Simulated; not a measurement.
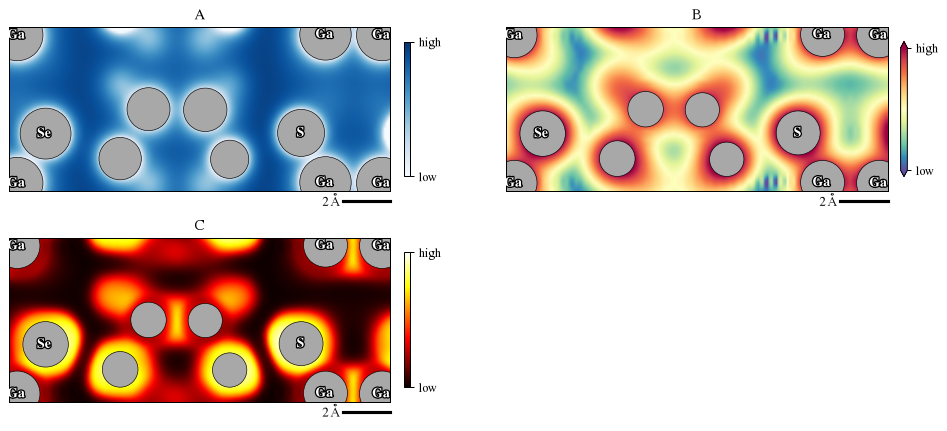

Ga2SeS: 3 fields on the (110) plane of the conventional cell, with unlabelled colour scales. Grey discs cover the atomic cores.

Space group P-1; a structure from a database of computed crystals, not necessarily the ambient phase; changed on purpose from its base cell (mode 4 frozen in at -0.600 Å, equal normal strain along x and y +0.0000).

Theory: DFT LDA, scalar-relativistic, plane waves, PAW.

### Match the panels to the quantities (electron localisation function, electrostatic potential energy of an electron and valence pseudo-density).

Panel A: electrostatic potential energy of an electron (low next to the atoms, rising into the space between them). Panel B: valence pseudo-density. Panel C: electron localisation function. From the grid: Ga–S (2.34 Å): ρ at the midpoint is about 0.55 e/Å³; the ELF peaks at about 0.90 in the valence shell of S, 0.8 Å from its nucleus, and is about 0.65 at the midpoint. Ga–Ga (2.41 Å): ρ at the midpoint is about 0.46 e/Å³; the ELF peaks at about 0.70 between the atoms.

The LDA single point behind this (8 atoms in its input) took 20 s on 2 threads of Intel Xeon 6975P-C (Granite Rapids), with a peak memory of 0.95 GiB. Command: `dft run input.yaml --threads 2 --pin off --max-ram 4096MiB --backend cpu --events-out ev --progress --plain --runs-dir out`. The host was shared, and the program was a development build.
